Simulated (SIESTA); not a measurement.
## CuNi: 7 runs along one coordinate

System: CuNi (2 atoms in the cell).
Method: Kohn-Sham DFT of a periodic cell, LDA, PseudoDojo 0.4 standard, converted to PSML, spin-polarised (SIESTA 5.4.2).

The 7 runs differ only in the geometry, by an even scaling of the cell at fixed fractional positions. The structure derives from a Materials Project entry.

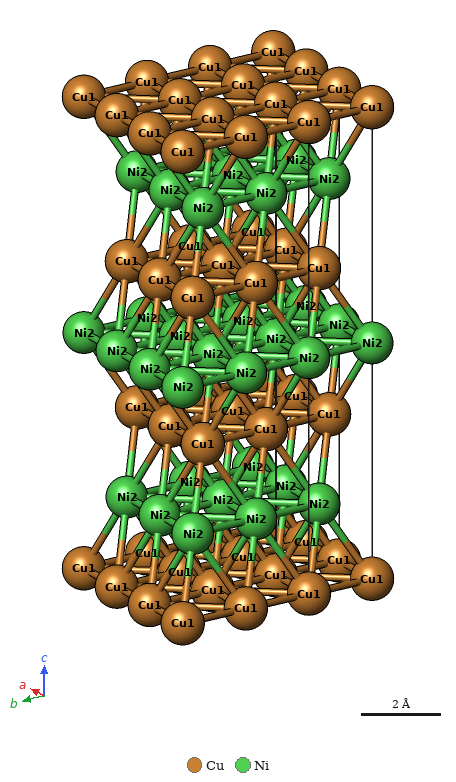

Figure 1. The structure of run 4 (ball-and-stick view of the cell 3 times as large as that of the calculation, set on its symmetry axes, repeated 3 × 3 × 1, seen at an oblique angle; atoms are numbered from 1 in the order of the input). An atom can appear more than once, as a periodic image.

**Input of run 4**
```
SystemName                      CuNi
SystemLabel                     CuNi
NumberOfSpecies                 2
NumberOfAtoms                   2
%block ChemicalSpeciesLabel
  1  29 Cu
  2  28 Ni
%endblock ChemicalSpeciesLabel

LatticeConstant                 1.0 Ang
%block LatticeVectors
     1.2389857026     0.7153287289     4.0715166638
    -1.2389857026     0.7153287289     4.0715166638
     0.0000000000    -1.4306574578     4.0715166638
%endblock LatticeVectors
AtomicCoordinatesFormat         Fractional
%block AtomicCoordinatesAndAtomicSpecies
     0.0000000000     0.0000000000     0.0000000000  1  Cu
     0.5000000000     0.5000000000     0.5000000000  2  Ni
%endblock AtomicCoordinatesAndAtomicSpecies

%block kgrid.MonkhorstPack
    9   0   0  0.0
    0   9   0  0.0
    0   0   9  0.0
%endblock kgrid.MonkhorstPack
XC.Functional                   LDA
XC.Authors                      PW92
PAO.BasisSize                   DZP
PAO.EnergyShift                 0.003 Ry
Mesh.Cutoff                     800 Ry
Spin                            polarized
%block DM.InitSpin
    1   0.600
    2   1.000
%endblock DM.InitSpin
OccupationFunction              FD
ElectronicTemperature           0.05 eV
MaxSCFIterations                200
SCF.MustConverge                false
SCF.Mixer.Method                Pulay
SCF.Mixer.Weight                0.1
SCF.Mixer.History               10
SCF.DM.Tolerance                5.0e-05
SCF.H.Tolerance                 1.0e-03 eV
WriteForces                     true
Charge.Mulliken                 end
%block PAO.Basis
  Cu 5
  n=3 0 2
    2.379 0.000
  n=4 0 2
    7.181 0.000
  n=3 1 2
    2.662 0.000
  n=4 1 1
    7.181
  n=3 2 2
    4.908 0.000
  Ni 5
  n=3 0 2
    2.442 0.000
  n=4 0 2
    7.025 0.000
  n=3 1 2
    2.721 0.000
  n=4 1 1
    7.025
  n=3 2 2
    4.458 0.000
%endblock PAO.Basis
```

Command:
```bash
siesta CuNi.fdf > CuNi.out 2>&1
```

Lattice vectors (Å) and fractional positions of run 4:
```
   1.238986    0.715329    4.071517
  -1.238986    0.715329    4.071517
   0.000000   -1.430657    4.071517
Cu  0.000000  0.000000  0.000000
Ni  0.500000  0.500000  0.500000
```

Run 2 differs from it as follows:
```diff
-     1.2389857026     0.7153287289     4.0715166638
-    -1.2389857026     0.7153287289     4.0715166638
-     0.0000000000    -1.4306574578     4.0715166638
+     1.2222405999     0.7056609393     4.0164894228
+    -1.2222405999     0.7056609393     4.0164894228
+     0.0000000000    -1.4113218787     4.0164894228
```

**Results, with one run withheld**

```tsv
run	volume per atom (Å³)	free energy per atom, from the lowest run given (meV)	pressure (GPa)
1	10.176	0.00	4.55
2	10.393	?	?
3	10.609	1.62	−5.25
4	10.826	11.46	−9.22
5	11.042	26.34	−12.75
6	11.259	45.76	−15.94
7	11.475	69.24	−18.75
```

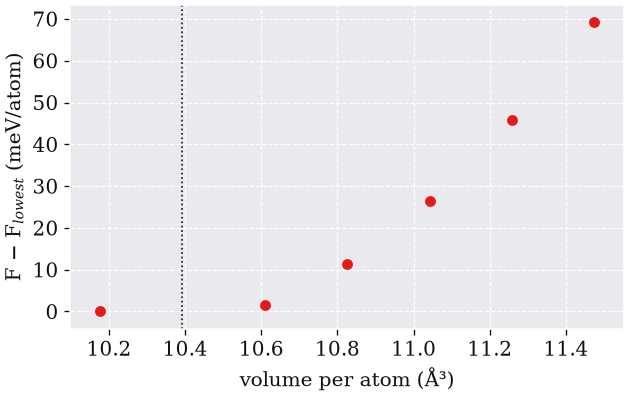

Figure 2. Free energy per atom of the runs given; the dotted line marks run 2.

What should run 2 give?

A cubic polynomial in V^(−2/3) (the Birch–Murnaghan form), fitted to the 6 runs given, misses them by at most 0.04 meV per atom. With x = V^(−2/3) − 0.20362 Å⁻², it reads F = 14.935 − 5104.4 x + 3.7037e+05 x² + 5.4392e+05 x³ (meV per atom). At run 2 it gives −2.41 meV per atom, and the run itself gives −2.49. The slope of the fit gives a pressure −dF/dV of −0.71 GPa there, and the run prints −0.71 GPa. The fit has its minimum at 10.361 Å³ per atom, where V d²F/dV² gives 232 GPa. Cell shape and fractional positions are held, so this is the stiffness under even scaling; the relaxed bulk modulus wasn't computed.

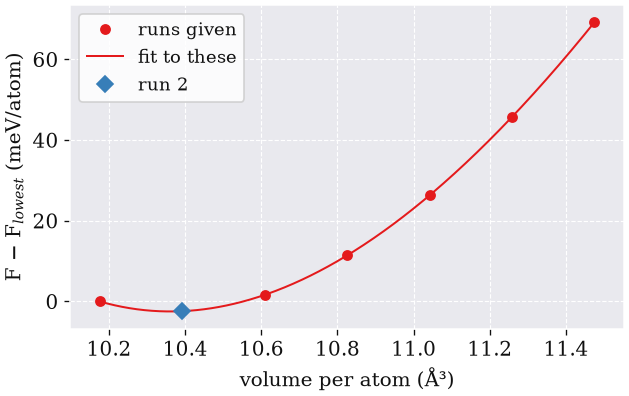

Figure 3. The fit and the withheld run.

**Some lines of the output (run 2)**
```
[...]
outcell: Cell volume (Ang**3)        :     20.7850
stepf: Fermi-Dirac step function
siesta: Etot    =     -9659.750523
siesta: FreeEng =     -9659.770447
        iscf     Eharris(eV)        E_KS(eV)     FreeEng(eV)     dDmax    Ef(eV) dHmax(eV)
siesta: E_KS(eV) =            -9717.1852
siesta: E_KS - E_eggbox =     -9717.1852
siesta: Etot    =     -9717.185198
siesta: FreeEng =     -9717.193405
siesta:         Fermi =      -4.108365
siesta: Cell volume =         20.785030 Ang**3
    Orbital volume contribution        =           1.528292 eV
```

Notes: Points of doubt noted for this run: mulliken charges of long orbitals. With a small basis of atomic orbitals these values can differ much from converged plane-wave results.

Run times: 7 timed runs behind this (LDA single point; inputs of 2 atoms) took 5.4 to 5.9 min of wall time each (median 5.8 min), on one thread of Arm Neoverse V1. The hosts were shared with other jobs, which can slow a run.
